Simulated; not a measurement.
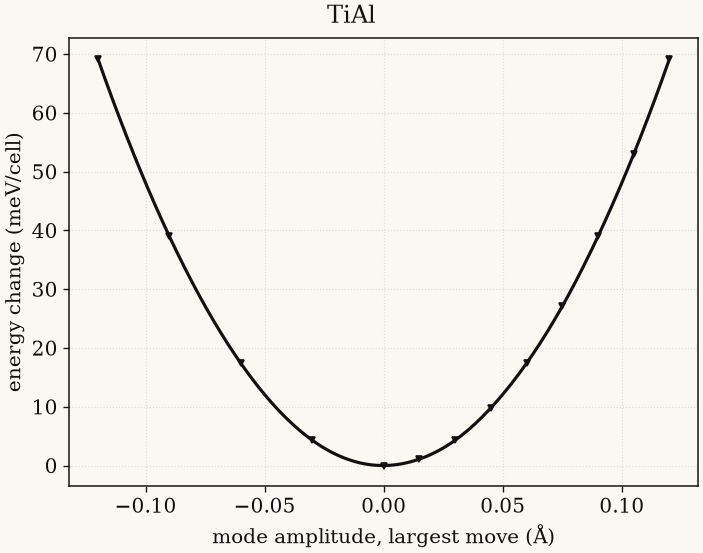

The plot gives the computed energy change against mode amplitude for TiAl, space group P4/mmm (No. 123).

Structure:
```
CELL_PARAMETERS angstrom
-2.79516 0.00000 0.00000
0.00000 2.79516 4.03874
0.00000 2.79516 -4.03874
ATOMIC_POSITIONS crystal
Ti 0.00000 0.00000 0.00000
Ti 0.00000 0.50000 0.50000
Al 0.50000 0.50000 0.00000
Al 0.50000 0.00000 0.50000
```

Displacement pattern for amplitude 1 (x, y, z for each atom, in the order of the cell):
```tsv
atom	x	y	z
Ti1	-1.00	0.00	0.00
Ti2	1.00	0.00	0.00
Al3	0.00	0.00	0.00
Al4	0.00	0.00	0.00
```

Calculation: a normal mode of the cell frozen into a crystal at growing amplitude, by plane-wave density functional theory with PAW datasets, free energies less that of the undisturbed cell, pressure positive in compression; scalar-relativistic. Level: PBEsol, no spin polarisation.

wave cutoff 420 eV; k mesh 22×14×14; occupations Gaussian; smearing width 0.15 eV; k shift (0, 0, 0) (mesh steps); start relaxed.

The points at mode amplitude −0.09, −0.03, 0.06 and 0.12 follow from computed ones by symmetry.

From this curve and the settings, what does the calculation give for the force along the mode and pressure at the same points?

The force along the mode falls from 1.15 eV/Å at mode amplitude −0.120 Å to −1.15 eV/Å at 0.120 Å, and changes sign near 0.000 Å. The pressure goes from 0.289 GPa at mode amplitude −0.120 Å to 0.289 GPa at 0.120 Å, not monotonically, with a low of 0.012 GPa at 0.000 Å.

```tsv
mode amplitude, largest move (Å)	force along the mode (eV/Å)	pressure (GPa)
-0.120	1.15	0.289
-0.090	0.86	0.169
-0.060	0.58	0.082
-0.030	0.29	0.030
0.000	0.00	0.012
0.015	-0.14	0.017
0.030	-0.29	0.030
0.045	-0.43	0.052
0.060	-0.58	0.082
0.075	-0.72	0.121
0.090	-0.86	0.169
0.105	-1.01	0.225
0.120	-1.15	0.289
```

Run times: 9 of the runs behind this (PBEsol single point; inputs of 4 atoms) took 25 to 41 s of wall time each (median 29 s), on 2 threads of Intel Xeon Platinum 8259CL (Skylake/Cascade Lake). Launch command: `dft run input.yaml --threads 2 --pin off --max-ram 5120MiB --backend cpu --events-out ev --progress --plain --runs-dir out`. The hosts were shared, so the times are rough. The program was a development build.
